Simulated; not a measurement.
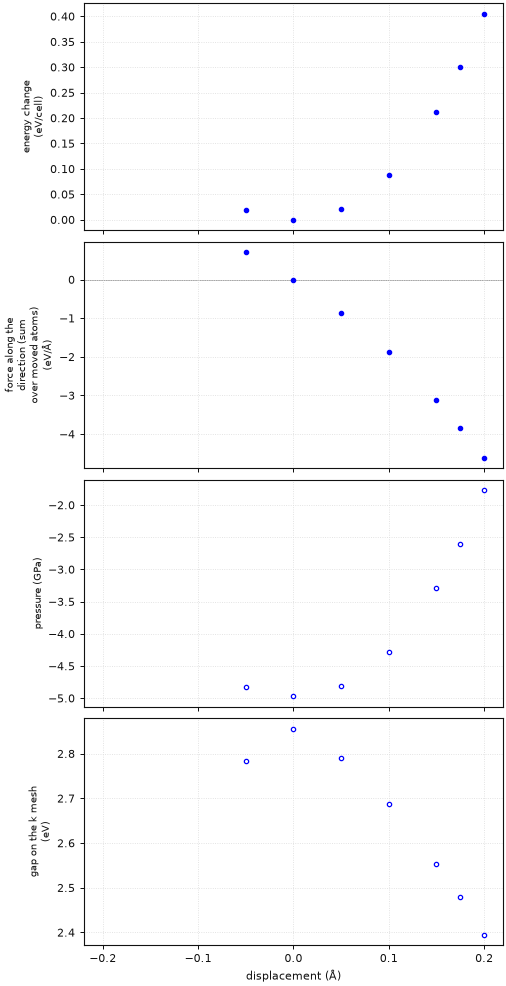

The plot gives the computed energy change, force along the direction (sum over moved atoms), pressure and gap on the k mesh against displacement for AlGaN₂, space group P-4m2 (No. 115).

Starting cell:
```
CELL_PARAMETERS angstrom
3.14088 0.00000 0.00000
0.00000 3.14088 0.00000
0.00000 0.00000 4.42384
ATOMIC_POSITIONS crystal
Al 0.50000 0.50000 0.50000
Ga 0.00000 0.00000 0.00000
N 0.50000 0.00000 0.73826
N 0.00000 0.50000 0.26174
```

Calculation: all atoms of one element of a crystal moved along a line, all else fixed, by plane-wave density functional theory with PAW datasets, free energies less that of the undisturbed cell, pressure positive in compression; scalar-relativistic. Level: LDA, no spin polarisation.

- wave cutoff: 420 eV
- k mesh: 8×8×6
- occupations: Gaussian
- smearing width: 0.05 eV
- k shift: (0, 0, 0) (mesh steps)
- start: as given
- moved element: Ga
- direction: (−0.8049, 0, −0.5934) (Cartesian unit vector)

The points at displacement −0.200 Å, −0.150 Å and −0.100 Å are left out of the plot. What values does the calculation give there?

```
displacement (Å)  energy change (eV/cell)  force along the direction (sum over moved atoms) (eV/Å)  pressure (GPa)  gap on the k mesh (eV)
          -0.200                   0.2483                                                     2.21          -3.223                   2.267
          -0.150                   0.1475                                                     1.80          -3.906                   2.514
          -0.100                   0.0694                                                     1.31          -4.459                   2.665
```

Note: reference crystal is not relaxed.

Time and hardware: 10 of the runs behind this (LDA single point; inputs of 4 atoms) took 10 to 17 s of wall time each (median 14 s), on one thread of AMD EPYC (Zen 3) or Intel Xeon at 2.5 GHz (Skylake/Cascade Lake). Launch command: `dft run input.yaml --threads 1 --pin off --max-ram 2560MiB --backend cpu --events-out ev --progress --plain --runs-dir out`. The hosts were shared, so the times are rough. The program was a development build.
